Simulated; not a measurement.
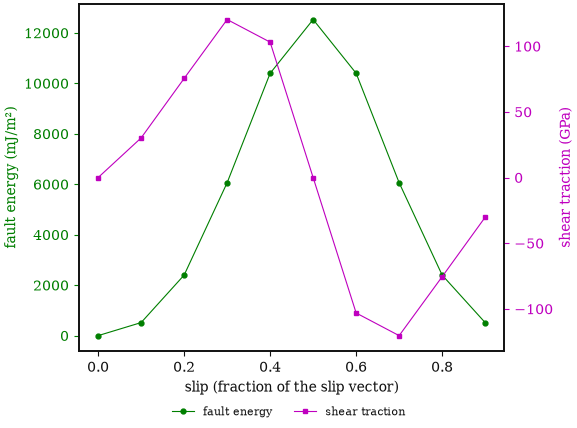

Method: rigid slide of a crystal across a plane by tilting cell vector c, one fault a cell, unrelaxed, by plane-wave density functional theory with PAW datasets, free energies less that of the undisturbed cell; scalar-relativistic. Level: PBEsol, no spin polarisation.

- wave cutoff: 420 eV
- k mesh: 13×13×4
- occupations: Gaussian
- smearing width: 0.15 eV
- k shift: (0, 0, 0) (mesh steps)
- start: relaxed
- height of the cut: 0 (fraction of cell vector c)
- slip vector: (0, 1) (multiples of cell vectors a and b)

Starting cell:
```yaml
crystal:
  lattice:
    - [-3.67426, 0.00000, 0.00000]
    - [0.00000, 0.00000, -3.65677]
    - [0.00000, -14.56589, 0.00000]
  atoms:
    - { symbol: Zr, position: [0.00000, 0.25000, 0.39528] }
    - { symbol: Zr, position: [0.50000, 0.25000, 0.89528] }
    - { symbol: Zr, position: [0.00000, 0.75000, 0.60472] }
    - { symbol: Zr, position: [0.50000, 0.75000, 0.10472] }
    - { symbol: Si, position: [0.00000, 0.25000, 0.05396] }
    - { symbol: Si, position: [0.50000, 0.25000, 0.55396] }
    - { symbol: Si, position: [0.00000, 0.75000, 0.94604] }
    - { symbol: Si, position: [0.50000, 0.75000, 0.44604] }
    - { symbol: Si, position: [0.00000, 0.25000, 0.75023] }
    - { symbol: Si, position: [0.50000, 0.25000, 0.25023] }
    - { symbol: Si, position: [0.00000, 0.75000, 0.24977] }
    - { symbol: Si, position: [0.50000, 0.75000, 0.74977] }
```

Fault energy and shear traction against slip for ZrSi₂, space group Cmcm (No. 63).

The points at slip 0.6, 0.7, 0.8 and 0.9 follow from computed ones by symmetry.

The highest fault energy among the points, a lower bound to the barrier to rigid slip along this vector, is 12500 mJ/m² at slip 0.5; no local minimum, hence no metastable fault, shows among the points. The shear traction goes from 0 GPa at slip 0.0 to −30 GPa at 0.9, not monotonically, with a high of 120 GPa at 0.3 and a low of −120 GPa at 0.7. The spacing at cut is 1.57 Å.

Time and hardware: 6 of the runs behind this (PBEsol single point; inputs of 12 atoms) took 22 to 40 s of wall time each (median 33 s), on 2 threads of Intel Xeon 6975P-C (Granite Rapids). Launch command: `dft run input.yaml --threads 2 --pin off --max-ram 5120MiB --backend cpu --events-out ev --progress --plain --runs-dir out`. The hosts were shared with other jobs. The program was a development build.
